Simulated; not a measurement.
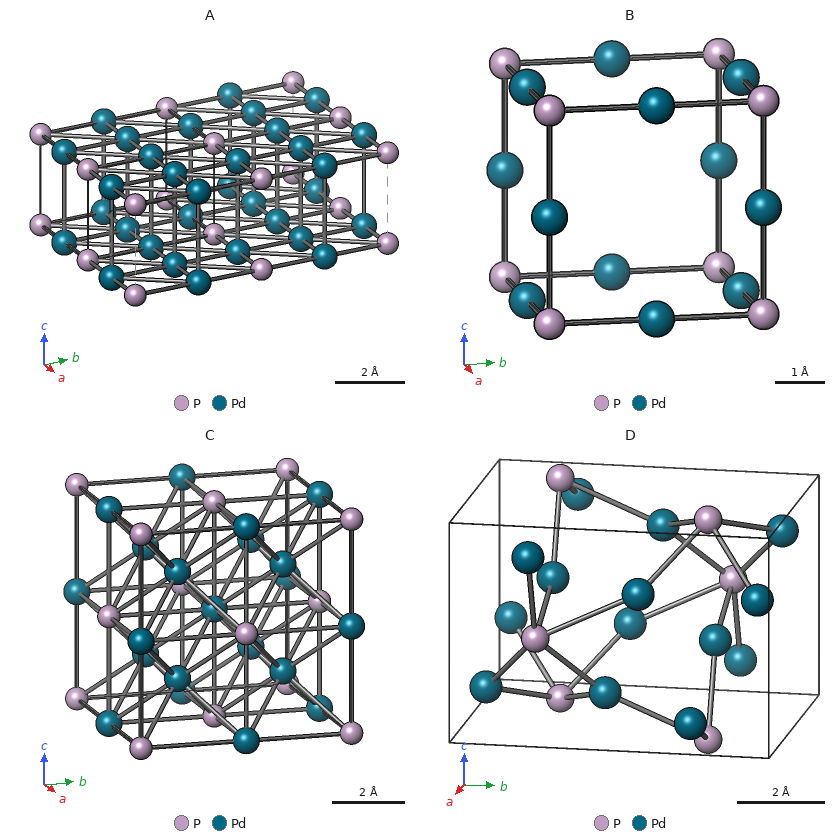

Four structures of PPd$_{3}$, each relaxed to rest (conventional cells in solid outline, small ones repeated, each panel with its own scale). Method: DFT PBE, scalar-relativistic, plane waves, PAW, without spin polarisation.

Question: Name the structure in each panel.

Answer: A: 4 atoms a cell on a primitive hexagonal lattice, P6/mmm; B: ReO₃ type, Pm-3m; C: D0₃ (BiF₃ or Fe₃Al type), Fm-3m; D: 16 atoms a cell on a primitive orthorhombic lattice, Pnma.

Question: Rank them by energy, lowest first.

Answer: D, then C (+381 meV/atom), A (+548 meV/atom) and B (+602 meV/atom), energies at zero smearing.

Question: Collect the results in a table.

Answer:
| panel | structure | E − E(lowest) (meV/atom) | volume (Å³/atom) | gap (eV) |
| --- | --- | --- | --- | --- |
| D | Pnma | 0 | 15.0 | metal |
| C | Fm-3m | 381 | 14.8 | metal |
| A | P6/mmm | 548 | 16.0 | metal |
| B | Pm-3m | 602 | 22.6 | metal |

Some of these may be structure types tried for this composition rather than known phases, and the most stable form need not be among them. Gaps are taken on the k-mesh or band path of each run.

Time and hardware: 4 timed runs behind this (PBE cell relaxation; inputs of 4 to 16 atoms) needed 31 s to 3.4 min of wall time each, on 1 to 4 threads of Intel Xeon 6975P-C (Granite Rapids) or Intel Xeon Platinum 8259CL (Skylake/Cascade Lake). The hosts were shared, so the times are rough. The program was a development build.
